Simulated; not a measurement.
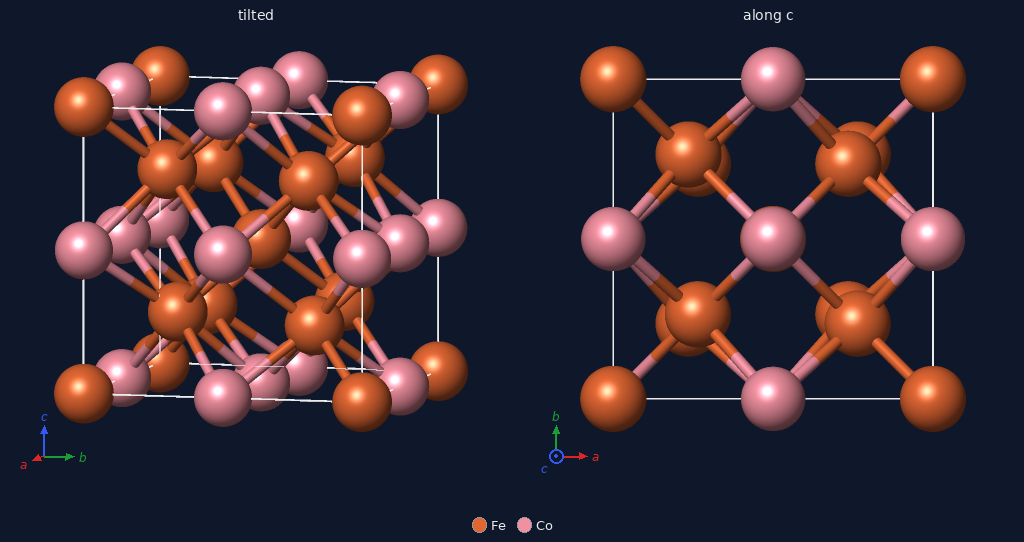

A ball-and-stick rendering, viewed slightly off an axis and along the c axis. The outline marks the conventional unit cell. Cell: a = 5.44 Å, b = 5.44 Å, c = 5.44 Å, α = 90.00°, β = 90.00°, γ = 90.00°.

It derives from a structure listed in the Materials Project. The cell was then strained or its atoms displaced on purpose. A calculation with the program used it as input.

**Describe the crystal.**

The material is Fe5Co3. The structure has I-43m (No. 217) symmetry and a body-centred cubic lattice. Cell content 10 Fe, 6 Co; Z = 2. Taking every contact within bonding distance, one finds Fe 4 to 7 (mean 6.4) and Co 8. Some metal-metal contacts may not be counted.

Computational set-up: unnamed code, DFT PBE, scalar-relativistic, plane waves, PAW, plane waves up to 420 eV, k-points about 0.16 Å⁻¹ apart, Gaussian smearing of 0.1 eV, collinear spins.

**Which atoms carry magnetic moments in this run, and how do they order?**

The state reached is ferromagnetic. Sizes: Fe 2.0 to 2.5 μB and Co 1.8 μB; net moment 17.0 μB in the run's cell of 8 atoms.

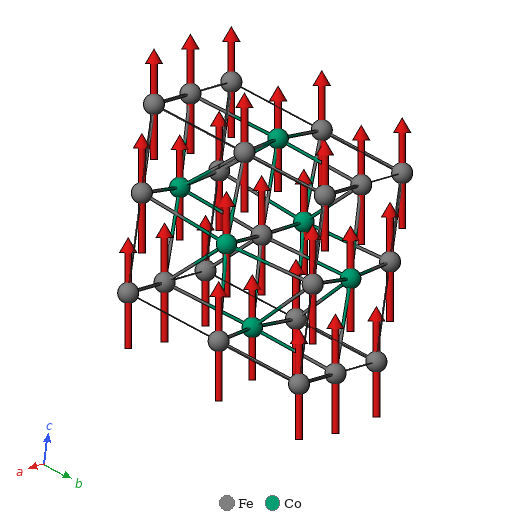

Site moments above 0.25 μB as arrows, small induced ones on non-metal atoms left out (red along the largest or up, blue against, purple across). The run's cell of 8 atoms is drawn, so axes and origin can differ from the first picture.

**Does it come out as a metal, or with a gap?**

No gap: in this calculation bands cross the Fermi level.

**Is this an equilibrium geometry for the method given?**

No. The largest force is 1.81 eV/Å, on Fe. The pressure is 37.9 GPa, so the cell would expand.

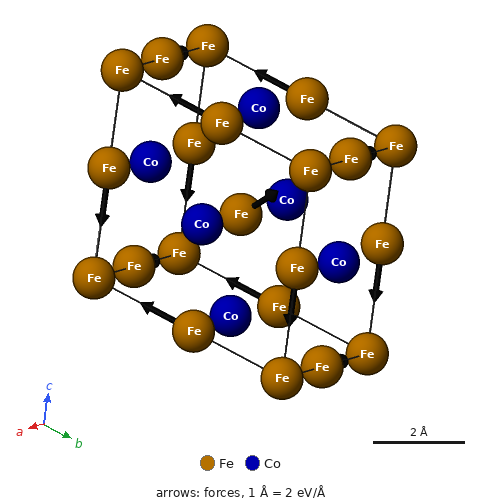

The forces as arrows. The run's cell of 8 atoms is drawn, so axes and origin can differ from the first picture.

Cost: the PBE single point behind this (8 atoms in its input) took 1.7 min (wall time) on one thread of Intel Xeon Platinum 8488C (Sapphire Rapids), with a peak memory of 0.84 GiB. Command: `dft run input.yaml --threads 1 --pin off --max-ram 2560MiB --backend cpu --events-out ev --progress --plain --runs-dir out`. The host was shared with other jobs. The program was a development build.
